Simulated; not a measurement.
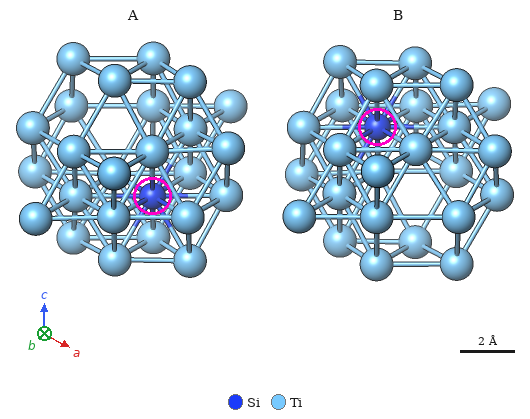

The two relaxed end points of a path for a defect cell of composition Ti₁₄Si (15 atoms in the cell). Style: ball-and-stick. Shown: the atoms within 5.1 Å of the middle of the path, along the b axis. The moving atom is ringed, with any periodic copies. Bonds to atoms that aren't drawn are left out.

Method: DFT PBE, scalar-relativistic, plane waves, PAW.

Input
```yaml
crystal:
  lattice:
    - [-4.1120350457, -4.1120350457, -4.1120350457]
    - [-4.1120350457, 4.1120350457, 4.1120350457]
    - [4.1120350457, 4.1120350457, -4.1120350457]
  atoms:
    - { symbol: Si, position: [0.7542577891, 0.0, 0.2457422109] }
    - { symbol: Ti, position: [0.2429377812, 0.0, 0.7570622188] }
    - { symbol: Ti, position: [0.759796319, 0.5136562573, 0.7538599383] }
    - { symbol: Ti, position: [0.7599523914, 0.2489600983, 0.0182118966] }
    - { symbol: Ti, position: [0.5064056297, 0.2478661513, 0.247686732] }
    - { symbol: Ti, position: [0.2307482017, 0.2489600983, 0.4890077069] }
    - { symbol: Ti, position: [0.0001794193, 0.2478661513, 0.7414605216] }
    - { symbol: Ti, position: [-0.0040677481, 0.0, 0.0040677481] }
    - { symbol: Ti, position: [0.752313268, 0.7521338487, 0.4935943703] }
    - { symbol: Ti, position: [0.5109922931, 0.7510399017, 0.7692517983] }
    - { symbol: Ti, position: [0.5035524429, 0.5070878737, 0.0035354308] }
    - { symbol: Ti, position: [0.2461400617, 0.4863437427, 0.240203681] }
    - { symbol: Ti, position: [-0.0035354308, 0.4929121263, 0.4964475571] }
    - { symbol: Ti, position: [0.2585394784, 0.7521338487, -0.0001794193] }
    - { symbol: Ti, position: [-0.0182118966, 0.7510399017, 0.2400476086] }
basis:
  ecutwfc: 420
  xc_grid: 2
kpoints:
  mp_grid: { grid: [4, 4, 4], shift: [0.5, 0.5, 0.5] }
hamiltonian:
  xc: pbe
scf:
  occupations: { method: gaussian, width: 0.1 }
output:
  forces: true
neb:
  images: 5
  f_tol: 0.05
  max_iterations: 70
  order_check: false
  final_atoms:
    - { symbol: Si, position: [0.4957421291, 0.0, 0.5042578709] }
    - { symbol: Ti, position: [0.2540674688, 0.0, 0.7459325312] }
    - { symbol: Ti, position: [0.7464477935, 0.4929123131, 0.7464645196] }
    - { symbol: Ti, position: [0.739007616, 0.2489600492, -0.0192518986] }
    - { symbol: Ti, position: [0.4976869952, 0.2478659908, 0.2564058014] }
    - { symbol: Ti, position: [0.2682119478, 0.2489600492, 0.5099524332] }
    - { symbol: Ti, position: [-0.0085398106, 0.2478659908, 0.7501789957] }
    - { symbol: Ti, position: [0.0070622236, 0.0, -0.0070622236] }
    - { symbol: Ti, position: [0.7435941986, 0.7521340092, 0.5023130048] }
    - { symbol: Ti, position: [0.4900475668, 0.7510399508, 0.7317880522] }
    - { symbol: Ti, position: [0.4902034817, 0.4863434753, -0.0038600064] }
    - { symbol: Ti, position: [0.2535354804, 0.5070876869, 0.2535522065] }
    - { symbol: Ti, position: [0.0038600064, 0.5136565247, 0.5097965183] }
    - { symbol: Ti, position: [0.2498210043, 0.7521340092, 0.0085398106] }
    - { symbol: Ti, position: [0.0192518986, 0.7510399508, 0.260992384] }
```

Command:
```bash
dft run input.yaml --threads 4 --pin off --max-ram 8192MiB --backend cpu --events-out ev --progress --plain --runs-dir out
```

What barrier does the band find between them, and by what path?

The barrier is about 1.43 eV in both directions, with image 3 at the top; the ends have the same energy. The Si atom travels furthest, 3.01 Å from end to end, along [−1 0 1], on a straight line. At the highest image its nearest neighbour (Ti) is 2.66 Å away, against 2.77 Å at the start, and the surrounding atoms stand up to 0.19 Å off the mean of their end positions. The band is converged.

Energies of the converged images:

```csv
image,path (Å),E (eV)
0,0.00,0.000
1,0.55,0.349
2,1.11,1.108
3,1.66,1.432
4,2.22,1.108
5,2.77,0.349
6,3.32,0.000
```

The geometry at the top of the path:

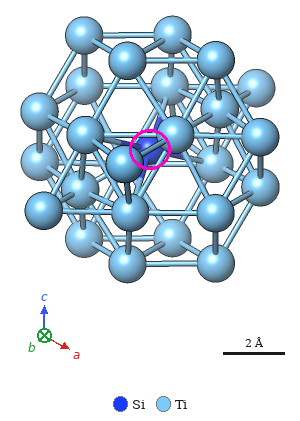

Limits of the set-up: the periodic images lie only 7.1 Å apart, so the values are limited by the cell's size.

Time and hardware: a run of the PBE path search behind this (15 atoms in its input) took 12 min on 4 threads of Intel Xeon Platinum 8375C (Ice Lake), with a peak memory of 3.9 GiB. The host was shared with other jobs. The program was a development build.
